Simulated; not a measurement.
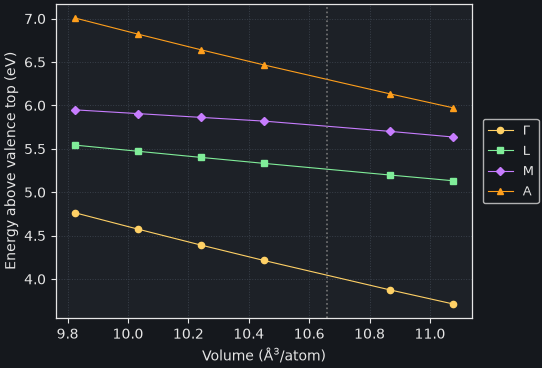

Lowest conduction level at each named k point, counted from the valence-band top at Γ. One run is left out (dotted line).

System: wurtzite AlN, space group P6_3mc, 4 atoms in the cell. The cell is scaled at fixed shape and fractional positions. At 10.45 Å³/atom, a = 3.113 Å, c = 4.981 Å (hexagonal axes). Level of theory: PBE with D4 dispersion, built-in PAW, no spin polarisation, no spin-orbit coupling, 10×10×6 k mesh, 420 eV cutoff.

| volume | Γ (eV) | L (eV) | M (eV) | A (eV) |
| --- | --- | --- | --- | --- |
| 9.82 Å³/atom | 4.76 | 5.54 | 5.95 | 7.01 |
| 10.03 Å³/atom | 4.57 | 5.47 | 5.91 | 6.82 |
| 10.24 Å³/atom | 4.39 | 5.40 | 5.86 | 6.64 |
| 10.45 Å³/atom | 4.21 | 5.33 | 5.82 | 6.47 |
| 10.87 Å³/atom | 3.87 | 5.20 | 5.70 | 6.13 |
| 11.08 Å³/atom | 3.71 | 5.13 | 5.64 | 5.97 |

What does the missing run, at 10.66 Å³/atom, give?

Fits through the other points against the logarithm of the volume give 4.04 eV at Γ (a straight line), 5.26 eV at L (a straight line), 5.76 eV at M (a parabola) and 6.30 eV at A (a straight line). The run itself gives 4.04, 5.26, 5.77 and 6.30 eV, within 0.01 eV of the estimates.

LDA, GGA and most meta-GGA functionals understate gaps.

Timing: 7 timed runs behind this (PBE+D4 single point; inputs of 4 atoms) took 1.3 to 1.7 s of wall time each (median 1.3 s), on 2 threads of Arm Neoverse V2. Launch command: `dft run input.yaml --threads 2 --pin off --max-ram 5120MiB --backend cpu --events-out ev --progress --plain --runs-dir out`. The hosts were shared, and the program was a development build.
